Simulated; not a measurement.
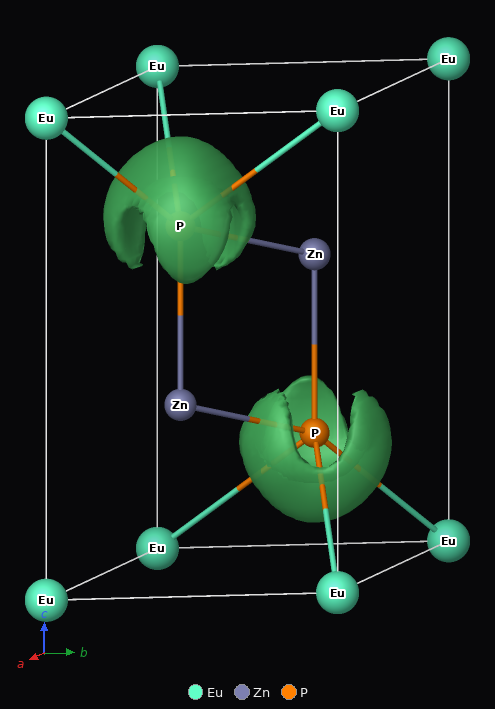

Figure 1: EuZn2P2. Isosurface of the ELF at 0.8 (green), seen slightly off an axis. Only the valence region is drawn (cores and ρ < 0.01 e/Å³ removed). Sticks mark near contacts.

Space group P-3m1; a structure from a database of computed crystals, not necessarily the ambient phase; no Hubbard U on the f states and no spin–orbit coupling; spin-polarised.

All numbers below come from Kohn-Sham DFT of a periodic cell, PBEsol, built-in PAW.

```
Eu Zn P
1.0
     4.02084    0.00000    0.00000
    -2.01042    3.48215    0.00000
     0.00000    0.00000    6.71729
Eu Zn P
1 2 2
Cartesian
  0.0000 0.0000 0.0000
  0.0000 2.3214 4.2702
  2.0104 1.1607 2.4470
  0.0000 2.3214 1.7808
  2.0104 1.1607 4.9365
```

**Identify the bonds, lone pairs and shells in this picture.**

The ELF exceeds this value in two regions wrapped around P (the valence shell of each), counted in one cell of 5 atoms. Any copies at cell faces, edges or corners count once. Along the contacts the grid gives the following. Zn–P (2.42 Å): the ELF peaks at about 0.85 in the valence shell of P, 0.9 Å from its nucleus, and is about 0.55 at the midpoint. Eu–P (2.93 Å): the ELF peaks at about 0.80 in the valence shell of P, 0.9 Å from its nucleus, and drops to about 0.15 between the two atoms.

**Which magnetic arrangement did the calculation end in?**

Parallel moments, as they must be, since the calculation's own cell holds one magnetic site; site moments Eu: +6.7 μB in one cell of 5 atoms.

Timing: the PBEsol cell relaxation behind this (5 atoms in its input) needed 90 s of wall time on 2 threads of Intel Xeon at 2.5 GHz (Skylake/Cascade Lake), with a peak memory of 0.58 GiB. Command: `dft run input.yaml --threads 2 --pin off --max-ram 5632MiB --backend cpu --events-out ev --progress --plain --runs-dir out`. The host was shared, and the program was a development build.
